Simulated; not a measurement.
In$_{16}$TeO$_{23}$ (cell with a defect)

The calculation's input:

```
crystal:
  lattice:
    - [-5.5124373874, -3.1826072095, 4.8456980317]
    - [5.5124373874, -3.1826072095, 4.8456980317]
    - [0.0, 6.365214419, 4.8456980317]
  atoms:
    - { symbol: In, position: [0.6425527984, 0.6425527984, 0.6425527984] }
    - { symbol: In, position: [0.1425527984, 0.1425527984, 0.6425527984] }
    - { symbol: In, position: [0.1425527984, 0.6425527984, 0.1425527984] }
    - { symbol: In, position: [0.6425527984, 0.1425527984, 0.1425527984] }
    - { symbol: In, position: [0.8574472016, 0.8574472016, 0.8574472016] }
    - { symbol: In, position: [0.3574472016, 0.3574472016, 0.8574472016] }
    - { symbol: In, position: [0.3574472016, 0.8574472016, 0.3574472016] }
    - { symbol: In, position: [0.8574472016, 0.3574472016, 0.3574472016] }
    - { symbol: In, position: [0.3574472016, 0.3574472016, 0.3574472016] }
    - { symbol: In, position: [0.8574472016, 0.8574472016, 0.3574472016] }
    - { symbol: In, position: [0.8574472016, 0.3574472016, 0.8574472016] }
    - { symbol: In, position: [0.3574472016, 0.8574472016, 0.8574472016] }
    - { symbol: In, position: [0.1425527984, 0.1425527984, 0.1425527984] }
    - { symbol: In, position: [0.6425527984, 0.6425527984, 0.1425527984] }
    - { symbol: In, position: [0.6425527984, 0.1425527984, 0.6425527984] }
    - { symbol: In, position: [0.1425527984, 0.6425527984, 0.6425527984] }
    - { symbol: Te, position: [0.6020722218, 0.25, 0.3979277782] }
    - { symbol: O, position: [0.1020722218, 0.75, 0.3979277782] }
    - { symbol: O, position: [0.1020722218, 0.25, 0.8979277782] }
    - { symbol: O, position: [0.6020722218, 0.75, 0.8979277782] }
    - { symbol: O, position: [0.25, 0.3979277782, 0.6020722218] }
    - { symbol: O, position: [0.75, 0.8979277782, 0.6020722218] }
    - { symbol: O, position: [0.75, 0.3979277782, 0.1020722218] }
    - { symbol: O, position: [0.25, 0.8979277782, 0.1020722218] }
    - { symbol: O, position: [0.3979277782, 0.6020722218, 0.25] }
    - { symbol: O, position: [0.8979277782, 0.1020722218, 0.25] }
    - { symbol: O, position: [0.8979277782, 0.6020722218, 0.75] }
    - { symbol: O, position: [0.3979277782, 0.1020722218, 0.75] }
    - { symbol: O, position: [0.3979277782, 0.75, 0.6020722218] }
    - { symbol: O, position: [0.8979277782, 0.25, 0.6020722218] }
    - { symbol: O, position: [0.8979277782, 0.75, 0.1020722218] }
    - { symbol: O, position: [0.3979277782, 0.25, 0.1020722218] }
    - { symbol: O, position: [0.6020722218, 0.3979277782, 0.75] }
    - { symbol: O, position: [0.1020722218, 0.8979277782, 0.75] }
    - { symbol: O, position: [0.1020722218, 0.3979277782, 0.25] }
    - { symbol: O, position: [0.6020722218, 0.8979277782, 0.25] }
    - { symbol: O, position: [0.75, 0.6020722218, 0.3979277782] }
    - { symbol: O, position: [0.25, 0.1020722218, 0.3979277782] }
    - { symbol: O, position: [0.25, 0.6020722218, 0.8979277782] }
    - { symbol: O, position: [0.75, 0.1020722218, 0.8979277782] }
  host:
    lattice:
      - [2.7562186937, 1.5913036048, 4.8456980317]
      - [-2.7562186937, 1.5913036048, 4.8456980317]
      - [0.0, -3.1826072095, 4.8456980317]
    atoms:
      - { symbol: In, position: [0.6425527984, 0.6425527984, 0.6425527984] }
      - { symbol: In, position: [0.8574472016, 0.8574472016, 0.8574472016] }
      - { symbol: In, position: [0.3574472016, 0.3574472016, 0.3574472016] }
      - { symbol: In, position: [0.1425527984, 0.1425527984, 0.1425527984] }
      - { symbol: O, position: [0.0458555564, 0.75, 0.4541444436] }
      - { symbol: O, position: [0.75, 0.4541444436, 0.0458555564] }
      - { symbol: O, position: [0.4541444436, 0.0458555564, 0.75] }
      - { symbol: O, position: [0.9541444436, 0.25, 0.5458555564] }
      - { symbol: O, position: [0.5458555564, 0.9541444436, 0.25] }
      - { symbol: O, position: [0.25, 0.5458555564, 0.9541444436] }
basis:
  ecutwfc: 420
  xc_grid: 2
kpoints:
  mp_grid: { grid: [2, 2, 2], shift: [0.5, 0.5, 0.5] }
hamiltonian:
  xc: pbesol
scf:
  occupations: { method: gaussian, width: 0.02 }
output:
  forces: true
  stress: false
  eigenvalues: true
  charged_corrections: { defect_position: [0.60207222, 0.25, 0.39792778] }
  write_density: true
  write_potential: true
  elf: true
  volumetric_format: npy
relax:
  adjacent_minimum: "off"
  f_tol: 0.03
  max_steps: 40
```

Run with:

```sh
dft run input.yaml --threads 8 --pin off --max-ram 16384MiB --backend cpu --events-out ev --progress --plain --runs-dir out
```

The fields are those of the run's last geometry, not of the input's.

The calculation used an electronic-structure code, DFT PBEsol, scalar-relativistic, plane waves, PAW.

Predict the valence pseudo-density and electron localisation function between the atoms.

Answer. In–O (2.12 Å): ρ is about 0.57 e/Å³ halfway; the ELF peaks at about 0.80 in the valence shell of O, 0.6 Å from its nucleus, and is about 0.15 at the midpoint; no shared electron pair shows on this line.

Does the calculation make it a metal, or give it a gap?

Answer. It is gapped, with a Kohn–Sham gap of 1.7 eV on the k-point mesh (the band edges may lie off the mesh, which would make the gap smaller).

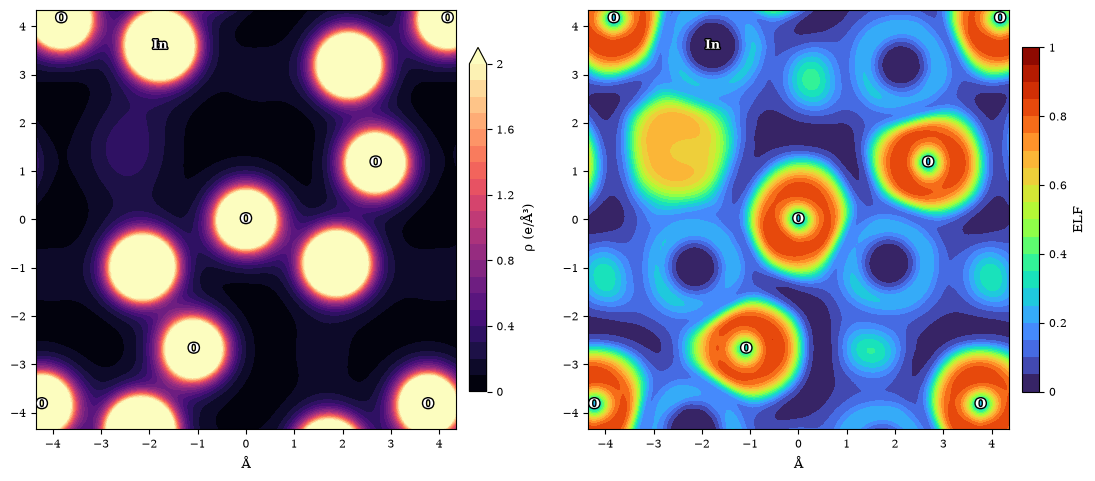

Computed valence pseudo-density and electron localisation function on the (010) plane of the calculation cell, in this order. Atoms just off the plane (In, 0.3 Å away) can leave unmarked features too.

The density is the valence pseudo-density of a PAW calculation; it isn't the true density close to the nuclei.

The PBEsol relaxation behind this (40 atoms in its input) took 61 s (wall time) on 8 threads of AMD EPYC 7B13 (Zen 3), with a peak memory of 2 GiB. The machine was shared, and the program was a development build.
